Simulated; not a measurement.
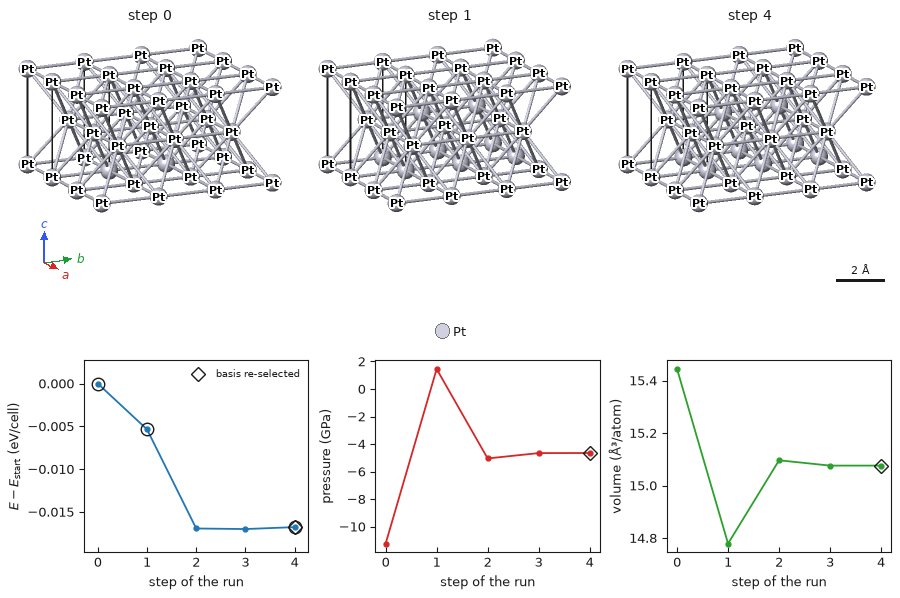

Frames of a relaxation of a crystal of Pt (set up in I4/mmm), marked on the history of the run. The picture is a ball-and-stick view of the reduced cell, repeated 3 × 3 × 1 with one cell outlined, seen slightly off an axis. Lengths and directions refer to the drawn axes.

Case: film's bulk on the substrate's plane, third vector and atoms relaxed.

These are results of an electronic-structure code, DFT LDA, scalar-relativistic, plane waves, PAW, not measurements. (plane-wave cutoff 420 eV; k-point mesh 9 × 9 × 19; occupations gaussian; smearing width 0.1 eV; no spin polarisation; cell relaxed at fixed a, b, gamma; force threshold 0.01 eV/Å; at most 50 steps)

What happens along the run?

Answer. The atoms keep their places relative to the cell (all moves are under 0.005 Å). The drawn cell changes as follows: a 2.748 → 2.722 Å (−1.0 %), b 2.748 → 2.718 Å (−1.1 %), c unchanged at 4.121 Å, γ 97.1° → 98.5°; the volume changes by −2.4 %. Some distances before and after: Pt–Pt 2.748 → 2.722 Å. The space group, which depends on the tolerance, stays I4/mmm (No. 139). The energy falls by 16.8 meV per cell of the calculation in 3 accepted moves (4 points after the start). All forces vanish by symmetry, so only the cell relaxes. Pressure: −11.23 GPa at the start and −4.65 GPa at the end. At 1 point the geometry stayed and the basis and grid were re-selected for the new cell (energy shift of 0.2 meV per cell of the calculation at most each time). Cost: 29 s on 4 threads of Intel(R) Xeon(R) Processor @ 2.70GHz, on a shared host, peak memory 0.57 GiB. Energy changes below include the shifts from bases selected anew. From step 0 to 1: volume −4.3 %, energy −5.4 meV per cell of the calculation. From step 1 to 4: volume +2.0 %, energy −11.4 meV per cell of the calculation.

```json
{"step": "0", "E − E(0), meV/atom": "0.00", "pressure, GPa": "-11.23", "volume, Å³/atom": "15.444", "note": ""}
{"step": "1", "E − E(0), meV/atom": "-2.68", "pressure, GPa": "1.45", "volume, Å³/atom": "14.779", "note": ""}
{"step": "2", "E − E(0), meV/atom": "-8.47", "pressure, GPa": "-5.04", "volume, Å³/atom": "15.096", "note": ""}
{"step": "3", "E − E(0), meV/atom": "-8.50", "pressure, GPa": "-4.65", "volume, Å³/atom": "15.076", "note": ""}
{"step": "4", "E − E(0), meV/atom": "-8.39", "pressure, GPa": "-4.65", "volume, Å³/atom": "15.076", "note": "same geometry, new basis"}
```
